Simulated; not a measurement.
The structure in question:

```
K Bi S
1.0
     4.12880    0.00000    0.00000
    -2.06440    3.57564    0.00000
     0.00000    0.00000   22.09041
K Bi S
3 3 6
Direct
  0.66667 0.33333 0.83333
  0.33333 0.66667 0.16667
  0.00000 0.00000 0.50000
  0.00000 0.00000 0.00000
  0.66667 0.33333 0.33333
  0.33333 0.66667 0.66667
  0.00000 0.00000 0.73773
  0.33333 0.66667 0.92894
  0.66667 0.33333 0.07106
  0.00000 0.00000 0.26227
  0.33333 0.66667 0.40440
  0.66667 0.33333 0.59560
```

What would you see if this were drawn?

Chemical formula KBiS2. The space group is R-3m (No. 166); the lattice is rhombohedral (trigonal R). The structure is of the kind named α-NaFeO₂ type. It has 12 atoms to the cell (3 K, 3 Bi, 6 S). K bonds to six S in a distorted octahedral arrangement at 3.18 Å. Bi sits among six S in an octahedral arrangement at 2.85 Å. S sits among three K and three Bi in a distorted octahedral arrangement (3.18 Å to K, 2.85 Å to Bi). With all bonds counted the structure is a three-dimensional framework. Leaving out the bonds to K, what remains is BiS2 layers parallel to (001).

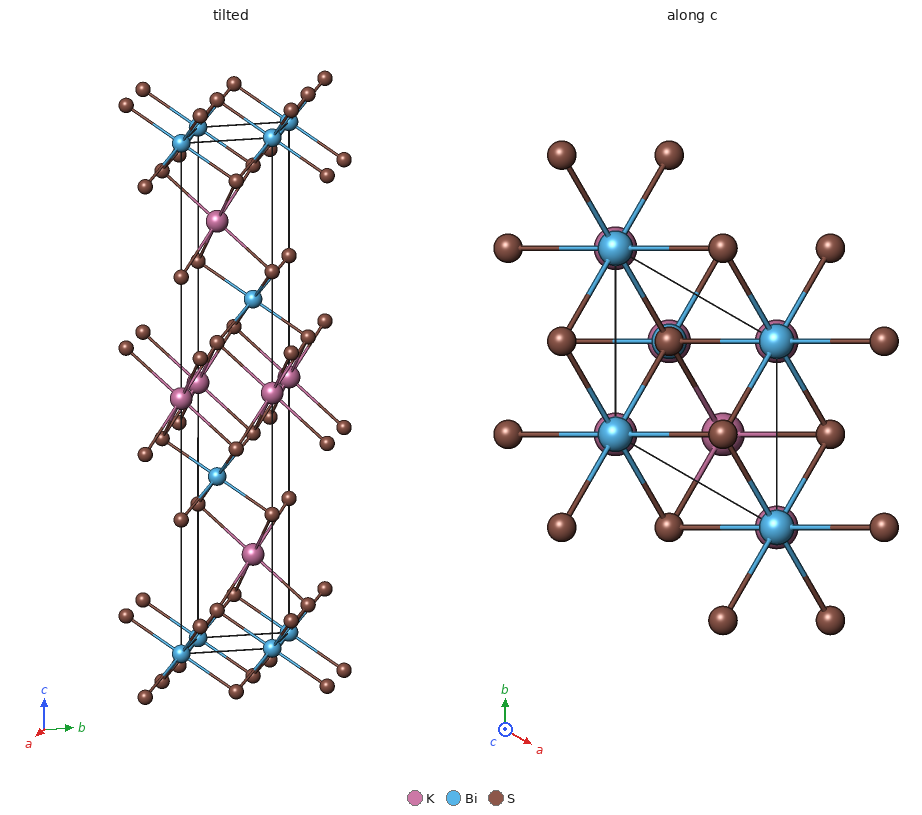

We look at a ball-and-stick model of the crystal slightly off an axis and along the c axis. Atoms at the boundary of the conventional unit cell (the box) are drawn once for each face, edge or corner they touch. Some atoms of the next cells are drawn as well. Colours: potassium pink, bismuth blue, sulfur brown.

The structure comes from a measured structure from the Crystallography Open Database. Earlier steps of the study may have refined or changed the cell and positions. It was set up as input for a calculation with the program.

Run time: the PBE+D3(BJ) single point behind this (4 atoms in its input) lasted 0.06 s of wall time on one thread (processor not recorded). The command was `dft run input.yaml --threads 1 --pin off --max-ram 1331MiB --backend cpu --events-out ev --progress --plain --runs-dir out`. The program was a development build.
